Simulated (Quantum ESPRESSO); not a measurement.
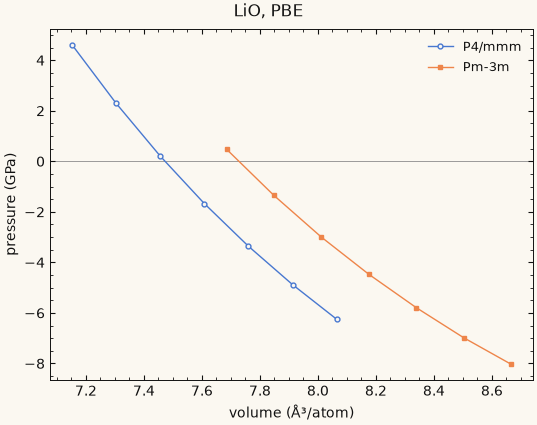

Plotted: pressure against volume, with one curve for each structure, for LiO.

Computed with Quantum ESPRESSO 7.5: plane-wave DFT, no spin polarisation; energies at scaled volumes of the given cell, shape and fractions fixed, counted from the fit's minimum, third-order Birch-Murnaghan fit. Level: PBE.

- occupations: Fermi–Dirac
- smearing width: 0.05 eV
- potentials: SSSP 1.3 efficiency PBE
- wave cutoff: 748.3 eV
- density cutoff: 5987 eV

Settings that differ: P4/mmm: k mesh 10×10×12; Pm-3m: k mesh 10×10×10.

Q: Order the curves by fitted equilibrium volume, smallest first.

A: P4/mmm 7.488, Pm-3m 7.742 Å³/atom.

Q: Order the curves by fitted bulk modulus, smallest first.

A: Pm-3m 88.6, P4/mmm 95.6 GPa.

Q: For P4/mmm: what does the pressure do across the range?

A: It falls from 4.62 GPa at volume 7.1516 Å³/atom to −6.25 GPa at 8.0646 Å³/atom, and changes sign near 7.47 Å³/atom.

Limits of the calculation: the atomic fractions, and in a volume scan the shape, are frozen while scaling, which makes layered, chain and framework solids too stiff.

Run times: of two timed runs behind this (PBE equation of state; inputs of 2 atoms), the shorter needed 33 s of wall time and the longer 72 s, on one thread of Arm Neoverse V2. Launch command: `OMP_NUM_THREADS=1 pw.x -in pw.in > pw.out`. The hosts were shared with other jobs.
